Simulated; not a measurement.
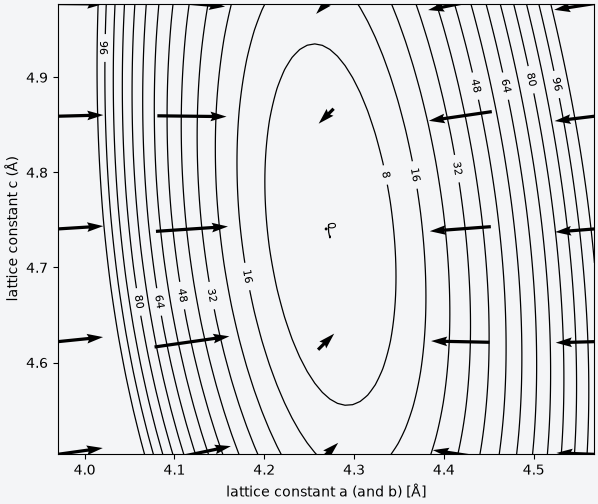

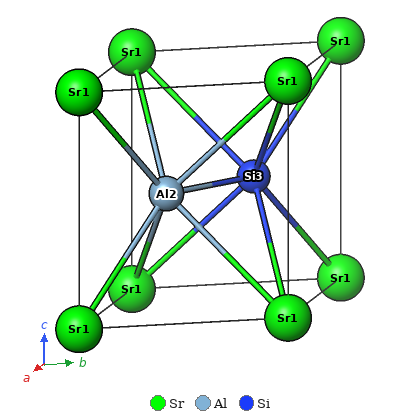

Energy landscape of SrAlSi (P-6m2, No. 187; 3 atoms in the cell). The energy is mapped over the lattice constants a and c of the conventional cell. The first coordinate is: lattice constant a (and b); the second: lattice constant c. Nothing is relaxed (symmetry fixes all fractional coordinates). The grid has 5 × 5 points. Points are written as (first, second). Energies are in meV/atom, from the lowest grid point. All numbers below come from DFT PBE, scalar-relativistic, plane waves, PAW. Settings: cutoff 420 eV, k-mesh 12×12×8 in the order of the run's cell vectors, gaussian smearing 0.15 eV, no spin polarisation.

In the figure: contour lines labelled in meV/atom (none above 104), arrows along the force (downhill), their lengths compressed. Between grid points the surface is interpolated. The second picture is the structure at the lowest point

Q: Summarise what can be read from the map.

A: The lowest grid point is at (4.269 Å, 4.741 Å). It is the only kind of minimum in the scanned range. The highest grid point, (3.970 Å, 4.503 Å), lies 212 meV/atom above the lowest.

The whole map (25 points run) took 4.5 min on 1 thread of Arm Neoverse V1, with other jobs on the host.
